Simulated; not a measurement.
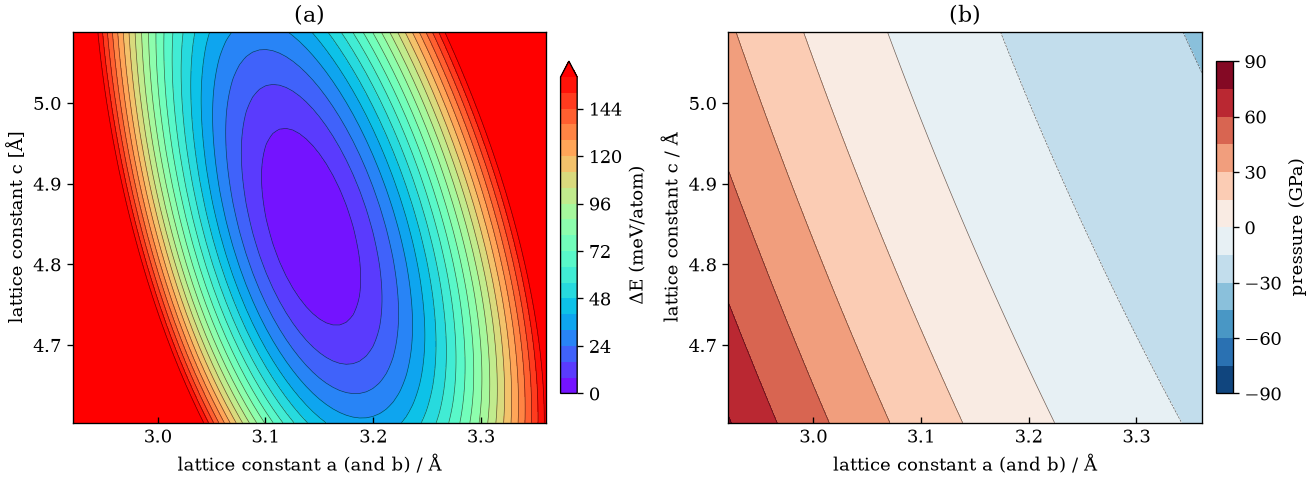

Nb2N (P-3m1, No. 164; 3 atoms in the cell). 
- The energy is mapped over the lattice constants a and c of the conventional cell.
- First axis: lattice constant a (and b). Second axis: lattice constant c.
- Nothing is relaxed (fractional coordinates fixed).
- The scan uses an 11 × 11 grid.
- Points are written as (first, second).
- Energies: meV/atom, counted from the lowest grid point.
- The calculation used DFT PBE, scalar-relativistic, plane waves, PAW. Settings: cutoff 520 eV, k-mesh 15×15×8 in the order of the run's cell vectors, gaussian smearing 0.15 eV, no spin polarisation.

Panel (a) is the energy; panel (b) is the computed pressure, in GPa.

Drawn: filled contours, one colour for all values above the top of the scale. Between grid points the surface is interpolated.

### How does the pressure vary over the map, and what is it at the lowest grid point?

It runs from −31 GPa at (3.361 Å, 5.088 Å) to 76 GPa at (2.921 Å, 4.604 Å). At the lowest grid point, (3.141 Å, 4.846 Å), it is 0 GPa.

```tsv
lattice constant c ↓, lattice constant a (and b) →	2.921	2.965	3.009	3.053	3.097	3.141	3.185	3.229	3.273	3.317	3.361
5.088	32	21	11	3	−5	−11	−16	−21	−25	−28	−31
5.040	35	24	14	5	−2	−9	−15	−19	−24	−27	−30
4.991	39	27	17	8	0	−7	−13	−18	−22	−26	−29
4.943	43	31	20	11	2	−5	−11	−16	−21	−25	−28
4.894	47	34	23	13	5	−2	−9	−14	−19	−23	−27
4.846	51	38	27	16	8	0	−7	−12	−17	−22	−25
4.798	56	42	30	20	11	3	−4	−10	−15	−20	−24
4.749	60	46	34	23	14	5	−2	−8	−14	−18	−22
4.701	65	51	38	27	17	8	1	−6	−11	−16	−21
4.652	71	55	42	31	20	11	3	−3	−9	−14	−19
4.604	76	60	47	35	24	15	6	−1	−7	−12	−17
```

The run behind this (3 atoms in its input) took 9.1 min (wall time) on 2 threads of Intel Xeon Platinum 8259CL (Skylake/Cascade Lake). Command: `dft run input.yaml --threads 2 --pin off --max-ram 4096MiB --backend cpu --events-out ev --progress --plain --runs-dir out`. The host was shared, and the program was a development build.
